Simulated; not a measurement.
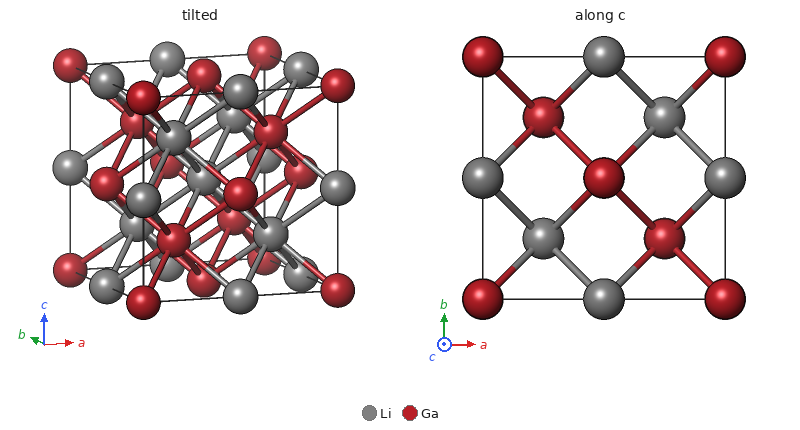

An orthographic ball-and-stick view of the structure, slightly off an axis and along the c axis. The parallelepiped is the conventional unit cell.

Q: Count the atoms and give the formula.

A: LiGa. The cell holds 8 Li, 8 Ga, counting shared atoms by their share.

Q: State the lattice type.

A: Face-centred cubic.

Q: Give the space group.

A: Fd-3m (No. 227), with Li on 8b and Ga on 8a.

Q: Describe the coordination of Ga.

A: Each Ga has four Li and four Ga in a cubic arrangement.

Q: To which atoms is each Li bonded?

A: Four Li and four Ga in a cubic arrangement.

It goes back to a structure as deposited in the Crystallography Open Database, with elements exchanged, so it need not be a known form of the compound. The cell was then strained or its atoms displaced on purpose. It was the input of a calculation with the program.

At this level of theory the cell isn't at rest (stretched, at -4 GPa), so its distances can differ from those at equilibrium, the more so the softer the solid.

Cost: the PBEsol single point behind this (4 atoms in its input) needed 5.6 s of wall time on one thread (processor not recorded). Command: `dft run input.yaml --threads 1 --pin off --max-ram 1331MiB --backend cpu --events-out ev --progress --plain --runs-dir out`. The program was a development build.
